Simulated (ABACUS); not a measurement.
Electronic-structure run of In2Te3 (part 1 of 2)

In2Te3 (Imm2, 5 atoms in the cell), computed with Kohn-Sham DFT of a periodic cell, PBEsol, unnamed-code NC PBE, no spin polarisation (ABACUS 3.10.1).

The structure derives from a Materials Project entry.

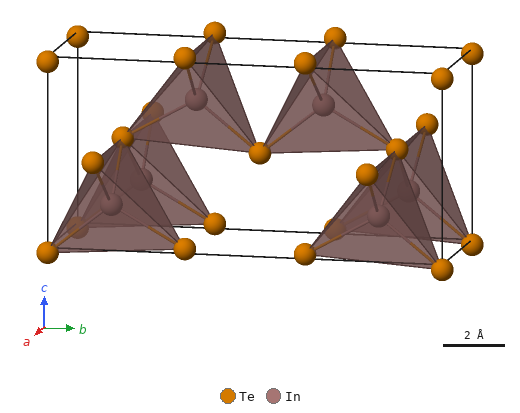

*The structure as given in the input (polyhedral view of the cell 2 times as large as that of the calculation, set on its symmetry axes, seen slightly off an axis; polyhedra are completed across the faces of the cell). An atom can appear more than once, as a periodic image.*

## Input file
```
INPUT_PARAMETERS
suffix              In2Te3
calculation         scf
basis_type          pw
pseudo_dir          ./
symmetry            1
dft_functional      pbesol
ecutwfc             83
pseudo_rcut         7
nspin               1
nbands              51
ks_solver           dav
smearing_method     fd
smearing_sigma      0.00367493
scf_thr             1e-08
scf_nmax            100
mixing_type         broyden
mixing_beta         0.7
cal_force           1
cal_stress          1
out_chg             1
out_pot             2
out_elf             1
```

## File STRU
```
ATOMIC_SPECIES
Te 127.6000 Te.upf
In 114.8180 In.upf

LATTICE_CONSTANT
1.8897261246

LATTICE_VECTORS
-2.2370915000 6.7067840950 3.2243583125
2.2370915000 -6.7067840950 3.2243583125
2.2370915000 6.7067840950 -3.2243583125

ATOMIC_POSITIONS
Direct

Te
0.0
3
0.3709840000 0.0234335000 0.3475505000 1 1 1
0.9731835000 0.9731835000 0.0000000000 1 1 1
0.6758830000 0.0234335000 0.6524495000 1 1 1

In
0.0
2
0.0787470000 0.2400540000 0.8386930000 1 1 1
0.4013610000 0.2400540000 0.1613070000 1 1 1
```

## File KPT
```
K_POINTS
0
Gamma
6 6 6 0 0 0
```

Launch command:
```bash
OMP_NUM_THREADS=1 mpirun -np 4 abacus > log
```

## The program's output
```
ABACUS v3.10.1

               Atomic-orbital Based Ab-initio Computation at UStc

 ------------------------------------------------------------------------------------

 READING GENERAL INFORMATION
                           global_out_dir = OUT.In2Te3/
                           global_in_card = INPUT
                               pseudo_dir = ./
                              orbital_dir =
                                    DSIZE = 4
                                    GSIZE = 1

 READING UNITCELL INFORMATION
                                    ntype = 2
                  lattice constant (Bohr) = 1.88973
              lattice constant (Angstrom) = 1

 READING ATOM TYPE 1
                               atom label = Te
                      L=0, number of zeta = 1
                      L=1, number of zeta = 1
                      L=2, number of zeta = 1
             number of atom for this type = 3

 READING ATOM TYPE 2
                               atom label = In
                      L=0, number of zeta = 1
                      L=1, number of zeta = 1
                      L=2, number of zeta = 1
             number of atom for this type = 2

                        TOTAL ATOM NUMBER = 5
DIRECT COORDINATES
    atom                   x                   y                   z     mag                  vx                  vy                  vz
taud_Te1            0.3709840000        0.0234335000        0.3475505000  0.0000        0.0000000000        0.0000000000        0.0000000000
taud_Te2            0.9731835000        0.9731835000        0.0000000000  0.0000        0.0000000000        0.0000000000        0.0000000000
taud_Te3            0.6758830000        0.0234335000        0.6524495000  0.0000        0.0000000000        0.0000000000        0.0000000000
taud_In1            0.0787470000        0.2400540000        0.8386930000  0.0000        0.0000000000        0.0000000000        0.0000000000
taud_In2            0.4013610000        0.2400540000        0.1613070000  0.0000        0.0000000000        0.0000000000        0.0000000000

                          Volume (Bohr^3) = 1305.86
                             Volume (A^3) = 193.509

 Lattice vectors: (Cartesian coordinate: in unit of a_0)
             -2.23709            +6.70678            +3.22436
             +2.23709            -6.70678            +3.22436
             +2.23709            +6.70678            -3.22436
 Reciprocal vectors: (Cartesian coordinate: in unit of 2 pi/a_0)
                   +0          +0.0745514            +0.15507
            +0.223504                  +0            +0.15507
            +0.223504          +0.0745514                  +0
 The esolver type has been set to : ksdft_pw

                PAO radial cut off (Bohr) = 7

 Read in pseudopotential file is Te.upf
                     pseudopotential type = NC
          exchange-correlation functional = PBE
                 nonlocal core correction = 1
                        valence electrons = 16
                                     lmax = 3
                           number of zeta = 3
                     number of projectors = 10
                           L of projector = 0
                           L of projector = 0
                           L of projector = 0
                           L of projector = 1
                           L of projector = 1
                           L of projector = 1
                           L of projector = 2
                           L of projector = 2
                           L of projector = 3
                           L of projector = 3
 XC functional updated to : pbesol
          exchange-correlation functional = PBESOL
                PAO radial cut off (Bohr) = 7

 Read in pseudopotential file is In.upf
                     pseudopotential type = NC
          exchange-correlation functional = PBE
                 nonlocal core correction = 1
                        valence electrons = 13
                                     lmax = 3
                           number of zeta = 3
                     number of projectors = 7
                           L of projector = 0
                           L of projector = 0
                           L of projector = 1
                           L of projector = 1
                           L of projector = 2
                           L of projector = 2
                           L of projector = 3
 XC functional updated to : pbesol
          exchange-correlation functional = PBESOL
     initial pseudo atomic orbital number = 45

 SETUP THE ELECTRONS NUMBER
            electron number of element Te = 16
      total electron number of element Te = 48
            electron number of element In = 13
      total electron number of element In = 26
            AUTOSET number of electrons:  = 74
                           occupied bands = 37
                                   NBANDS = 51
                                   NLOCAL = 45

%%%%%%%%%%%%%%%%%%%%%%%%%%%%%%%%%%%%%%%%%%%%%%%%%%%%%%%%%%%%%%%%%%%%%%%%%%%%%%%%%%%%%%%%%%%%%%%%%%%%%%%%%%
 Warning: the number of valence electrons in pseudopotential > 6 for Te: [Kr] 4d10 5s2 5p4
 Warning: the number of valence electrons in pseudopotential > 3 for In: [Kr] 4d10 5s2 5p1
 Pseudopotentials with additional electrons can yield (more) accurate outcomes, but may be less efficient.
 If you're confident that your chosen pseudopotential is appropriate, you can safely ignore this warning.
%%%%%%%%%%%%%%%%%%%%%%%%%%%%%%%%%%%%%%%%%%%%%%%%%%%%%%%%%%%%%%%%%%%%%%%%%%%%%%%%%%%%%%%%%%%%%%%%%%%%%%%%%%

 SETUP THE PLANE WAVE BASIS
 energy cutoff for charge/potential (unit:Ry) = 332
            fft grid for charge/potential = [ 90, 90, 90 ]
                        fft grid division = [ 1, 1, 1 ]
        big fft grid for charge/potential = [ 90, 90, 90 ]
                                     nbxx = 186300
                                     nrxx = 186300

 SETUP PLANE WAVES FOR CHARGE/POTENTIAL
                    number of plane waves = 133423
                         number of sticks = 4303

 PARALLEL PW FOR CHARGE/POTENTIAL
     PROC   COLUMNS(POT)             PW
        1           1075          33355
        2           1076          33356
        3           1076          33356
        4           1076          33356
 --------------- sum -------------------
        4           4303         133423
                            number of |g| = 15782
                                  max |g| = 30.0303
                                  min |g| = 0.0222316

----------- Double Check Mixing Parameters Begin ------------
mixing_type: broyden
mixing_beta: 0.7
mixing_gg0: 1
mixing_gg0_min: 0.1
mixing_ndim: 8
----------- Double Check Mixing Parameters End ------------

 LATTICE VECTORS: (CARTESIAN COORDINATE: IN UNIT OF A0)
             -2.23709            +6.70678            +3.22436
             +2.23709            -6.70678            +3.22436
             +2.23709            +6.70678            -3.22436
                       right hand lattice = 1
                                   NORM_A = 7.77059
                                   NORM_B = 7.77059
                                   NORM_C = 7.77059
                           ALPHA (DEGREE) = 146.536
                           BETA  (DEGREE) = 60.6674
                           GAMMA (DEGREE) = 130.968

 The lattice vectors have been changed (STRU_SIMPLE.cif)

(for optimal symmetric configuration:)
                             BRAVAIS TYPE = 9
                     BRAVAIS LATTICE NAME = 09. Orthorhombic I (body-centered)
                                    ibrav = 9
                                    IBRAV = 9
                                  BRAVAIS = BODY CENTERED ORTHORHOMBIC CELL
                       LATTICE CONSTANT A = 4.47418
                                B/A RATIO = 1.44132
                                C/A RATIO = 2.99799
Original cell was already a primitive cell.
                        ROTATION MATRICES = 8
              PURE POINT GROUP OPERATIONS = 4
                   SPACE GROUP OPERATIONS = 4
                                       C2 = 1
                                       C3 = 0
                                       C4 = 0
                                       C6 = 0
                                       S1 = 2
                                       S3 = 0
                                       S4 = 0
                                       S6 = 0
                              POINT GROUP = C_2v
                                       C2 = 1
                                       C3 = 0
                                       C4 = 0
                                       C6 = 0
                                       S1 = 2
                                       S3 = 0
                                       S4 = 0
                                       S6 = 0
               POINT GROUP IN SPACE GROUP = C_2v

 SETUP K-POINTS
                                    nspin = 1
                   Input type of k points = Monkhorst-Pack(Gamma)
                                   nkstot = 216
                       right hand lattice = 1
(for reciprocal lattice: )
                             BRAVAIS TYPE = 10
                     BRAVAIS LATTICE NAME = 10. Orthorhombic F (face-centered)
                                    ibrav = 10
                       right hand lattice = 1
(for k-lattice: )
                             BRAVAIS TYPE = 10
                     BRAVAIS LATTICE NAME = 10. Orthorhombic F (face-centered)
                                    ibrav = 10
                       right hand lattice = 1
                        ROTATION MATRICES = 8
                               nkstot_ibz = 46
K-POINTS REDUCTION ACCORDING TO SYMMETRY
     IBZ    DIRECT_X    DIRECT_Y    DIRECT_Z  WEIGHT  ibz2bz
       1  0.00000000  0.00000000  0.00000000  0.0046       0
       2  0.00000000 -0.16666667  0.16666667  0.0185       1
       3  0.00000000 -0.33333333  0.33333333  0.0185       2
       4  0.00000000  0.50000000  0.50000000  0.0093       3
       5 -0.16666667  0.00000000  0.16666667  0.0185       6
       6 -0.16666667 -0.16666667  0.33333333  0.0370       7
       7  0.16666667  0.33333333  0.50000000  0.0370       8
       8  0.16666667  0.50000000  0.33333333  0.0370       9
       9  0.16666667 -0.33333333  0.16666667  0.0370      10
      10 -0.16666667  0.16666667  0.00000000  0.0185      11
      11 -0.33333333  0.00000000  0.33333333  0.0185      12
      12  0.33333333  0.16666667  0.50000000  0.0370      13
      13  0.33333333  0.33333333  0.33333333  0.0370      14
      14  0.33333333  0.50000000  0.16666667  0.0370      15
      15 -0.33333333  0.33333333  0.00000000  0.0185      16
      16 -0.33333333  0.16666667  0.16666667  0.0370      17
      17  0.50000000  0.00000000  0.50000000  0.0093      18
      18  0.50000000  0.16666667  0.33333333  0.0370      19
      19  0.50000000  0.33333333  0.16666667  0.0370      20
      20  0.50000000  0.50000000  0.00000000  0.0093      21
      21  0.50000000  0.16666667  0.16666667  0.0370      43
      22  0.16666667  0.33333333  0.33333333  0.0185      44
      23 -0.16666667  0.16666667  0.16666667  0.0093      47
      24  0.33333333  0.16666667  0.33333333  0.0185      49
      25  0.33333333  0.33333333  0.16666667  0.0185      50
      26 -0.33333333  0.33333333  0.16666667  0.0185      52
      27 -0.33333333  0.16666667  0.33333333  0.0185      53
      28  0.50000000  0.50000000  0.16666667  0.0185      57
      29  0.50000000  0.33333333  0.33333333  0.0370      58
      30  0.50000000  0.16666667  0.50000000  0.0185      59
[... 16 further k points ...]

                               nkstot now = 46
[... K-POINTS DIRECT COORDINATES: 46 rows ...]

           k-point number in this process = 46
       minimum distributed K point number = 46
[... stars of the k points ...]

[... K-POINTS CARTESIAN COORDINATES: 46 rows ...]

[... K-POINTS DIRECT COORDINATES: 46 rows ...]

 SETUP PLANE WAVES FOR WAVE FUNCTIONS
     energy cutoff for wavefunc (unit:Ry) = 83
              fft grid for wave functions = [ 90, 90, 90 ]
                    number of plane waves = 22427
                         number of sticks = 1313

 PARALLEL PW FOR WAVE FUNCTIONS
     PROC   COLUMNS(POT)             PW
        1            329           5608
        2            328           5606
        3            328           5607
        4            328           5606
 --------------- sum -------------------
        4           1313          22427

 SETUP NONLOCAL PSEUDOPOTENTIALS IN PLANE WAVE BASIS
 Te non-local projectors:
 projector 1 L=0
 projector 2 L=0
 projector 3 L=0
 projector 4 L=1
 projector 5 L=1
 projector 6 L=1
 projector 7 L=2
 projector 8 L=2
 projector 9 L=3
 projector 10 L=3
 In non-local projectors:
 projector 1 L=0
 projector 2 L=0
 projector 3 L=1
 projector 4 L=1
 projector 5 L=2
 projector 6 L=2
 projector 7 L=3
      TOTAL NUMBER OF NONLOCAL PROJECTORS = 158

 Init Non-Local PseudoPotential table :
 Init Non-Local-Pseudopotential done.

                                     npwx = 4196

 Make real space PAO into reciprocal space.
       max mesh points in Pseudopotential = 701
     dq(describe PAO in reciprocal space) = 0.01
                                    max q = 1098

 number of pseudo atomic orbitals for Te is 3
WARNING: norm of atomic wavefunction # 2 of atomic type Te is 0.999976, renormalized
WARNING: norm of atomic wavefunction # 3 of atomic type Te is 0.998666, renormalized

 number of pseudo atomic orbitals for In is 3
WARNING: norm of atomic wavefunction # 2 of atomic type In is 0.999276, renormalized
WARNING: norm of atomic wavefunction # 3 of atomic type In is 0.977903, renormalized

 -------------------------------------------
 SELF-CONSISTENT
 -------------------------------------------
                                 init_chg = atomic

 PW ALGORITHM --------------- ION=   1  ELEC=   1--------------------------------

 Notice: Threshold on eigenvalues was too large.
 hsover_error=0.74 > DRHO=0.156255
 Origin diag ethr = 0.01
 New diag ethr = 0.000211155

 Density error is 0.159606113209
                          Error Threshold = 0.000211155162343
----------------------------------------------------------
     Energy           Rydberg                 eV
----------------------------------------------------------
 E_KohnSham     -917.0485395109      -12477.0854799260
 E_Harris       -918.7804863148      -12500.6498250919
 E_Fermi        0.4448264017         6.0521736839
----------------------------------------------------------

 PW ALGORITHM --------------- ION=   1  ELEC=   2--------------------------------

 Density error is 0.0175186637696
                          Error Threshold = 0.000215683936769
----------------------------------------------------------
     Energy           Rydberg                 eV
----------------------------------------------------------
 E_KohnSham     -917.0846688758      -12477.5770451535
 E_Harris       -917.2295823752      -12479.5486944635
 E_Fermi        0.4764486940         6.4824170437
----------------------------------------------------------

 PW ALGORITHM --------------- ION=   1  ELEC=   3--------------------------------

 Density error is 0.00139438827255
                          Error Threshold = 2.3673869959e-05
----------------------------------------------------------
     Energy           Rydberg                 eV
----------------------------------------------------------
 E_KohnSham     -917.0882813702      -12477.6261956614
 E_Harris       -917.0409843968      -12476.9826873253
 E_Fermi        0.4676220533         6.3623244347
----------------------------------------------------------

 PW ALGORITHM --------------- ION=   1  ELEC=   4--------------------------------

 Density error is 8.90253466061e-05
                          Error Threshold = 1.88430847642e-06
----------------------------------------------------------
     Energy           Rydberg                 eV
----------------------------------------------------------
 E_KohnSham     -917.0885567848      -12477.6299428703
 E_Harris       -917.0584787052      -12477.2207096027
 E_Fermi        0.4722586730         6.4254088826
----------------------------------------------------------

 PW ALGORITHM --------------- ION=   1  ELEC=   5--------------------------------

 Density error is 1.69805755916e-05
                          Error Threshold = 1.20304522441e-07
----------------------------------------------------------
     Energy           Rydberg                 eV
----------------------------------------------------------
 E_KohnSham     -917.0885965692      -12477.6304841639
 E_Harris       -917.0768272369      -12477.4703541835
 E_Fermi        0.4716356958         6.4169328438
----------------------------------------------------------

 PW ALGORITHM --------------- ION=   1  ELEC=   6--------------------------------
```

Time and hardware: the PBEsol band structure behind this (5 atoms in its input) needed 7.2 min (wall time) on 4 MPI ranks of Intel Xeon 6975P-C (Granite Rapids). The host was shared with other jobs.
